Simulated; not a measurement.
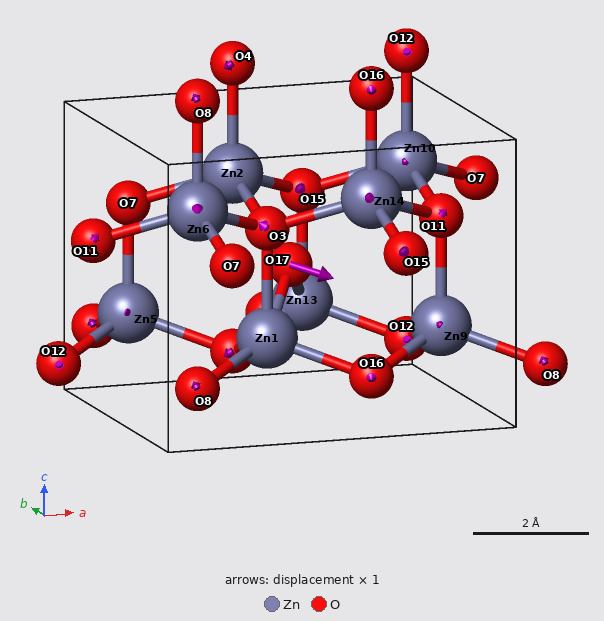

This is a relaxation of a defect cell of composition Zn8O9. The starting structure is drawn; purple arrows show the displacements, at their true length.

The picture is a ball-and-stick view of the cell of the calculation (origin shifted), seen slightly off an axis.

It is an interstitial O in P6_3mc ZnO. The run was meant to prepare an end point of a later path (interstitial hop) calculation, from a guessed geometry; whether the relaxed structure still is that end point isn't judged here.

The calculation used DFT PBEsol, scalar-relativistic, plane waves, PAW.

Input
```yaml
crystal:
  lattice:
    - [-3.219, -5.575472, 0.0]
    - [4.8285, -2.787736, 0.0]
    - [0.0, 0.0, 5.1489]
  atoms:
    - { symbol: Zn, position: [0.49999996, 0.33333331, 0.0] }
    - { symbol: Zn, position: [0.49999995, 0.66666663, 0.5] }
    - { symbol: O, position: [0.49999996, 0.33333331, 0.3816] }
    - { symbol: O, position: [0.49999995, 0.66666663, 0.8816] }
    - { symbol: Zn, position: [0.24999996, 0.83333331, 0.0] }
    - { symbol: Zn, position: [0.24999998, 0.16666665, 0.5] }
    - { symbol: O, position: [0.24999996, 0.83333331, 0.3816] }
    - { symbol: O, position: [0.24999998, 0.16666665, 0.8816] }
    - { symbol: Zn, position: [-1.0e-08, 0.33333333, 0.0] }
    - { symbol: Zn, position: [-2.0e-08, 0.66666665, 0.5] }
    - { symbol: O, position: [-1.0e-08, 0.33333333, 0.3816] }
    - { symbol: O, position: [-2.0e-08, 0.66666665, 0.8816] }
    - { symbol: Zn, position: [0.74999993, 0.83333329, 0.0] }
    - { symbol: Zn, position: [0.74999995, 0.16666663, 0.5] }
    - { symbol: O, position: [0.74999993, 0.83333329, 0.3816] }
    - { symbol: O, position: [0.74999995, 0.16666663, 0.8816] }
    - { symbol: O, position: [0.63814484, 0.57445762, 0.19058216], spin: 1.0 }
magnetization:
  spin_polarized: true
basis:
  ecutwfc: 420.0
kpoints:
  mp_grid: { grid: [2, 2, 2] }
hamiltonian:
  xc: pbesol
scf:
  occupations: { method: fermi_dirac, width: 0.05 }
  lower_state_search: "off"
relax:
  f_tol: 0.03
  max_steps: 60
  adjacent_minimum: "off"
output:
  write_density: true
  write_potential: true
  elf: true
  volumetric_format: npy
```

Command:
```bash
dft run input.yaml --threads 2 --pin off --max-ram 5120MiB --backend cpu --events-out ev --progress --plain --runs-dir out
```

**Which element moves most?**

Oxygen: up to 0.82 Å, against 0.18 Å for zinc.

**Describe the change and its energy.**

Over 6 geometry steps the energy falls by 2.328 eV per cell of the calculation. The largest force component goes from 3.7 to 0.017 eV/Å. O17 moves most: 0.82 Å along [3 −2 −1]. By element the largest moves are O 0.82 Å, Zn 0.18 Å. The cell stays as it was. Near-neighbour distances that change, for instance: Zn9–O17 2.863 → 1.952 Å, Zn2–O17 1.896 → 2.517 Å, Zn1–O16 1.956 → 2.056 Å, Zn13–O15 1.965 → 2.052 Å. New near contacts form, among them: Zn9–O17 (2.86 → 1.95 Å). Near contacts open, among them: Zn2–O17 (1.90 → 2.52 Å). Among the angles between lasting bonds that change: O16–Zn13–O17 152.7° → 175.9°, O8–Zn1–O17 152.7° → 174.8°, O16–Zn1–O17 96.5° → 75.3°.

Limits of the set-up: the k-point mesh may be coarse for a cell with partly filled bands; the periodic images lie only 5.1 Å apart, so the values are limited by the cell's size.

Timing: the PBEsol relaxation behind this (17 atoms in its input) took 51 s (wall time) on 2 threads of Intel Xeon Platinum 8488C (Sapphire Rapids), with a peak memory of 0.72 GiB. The host was shared, so the time is rough. The program was a development build.
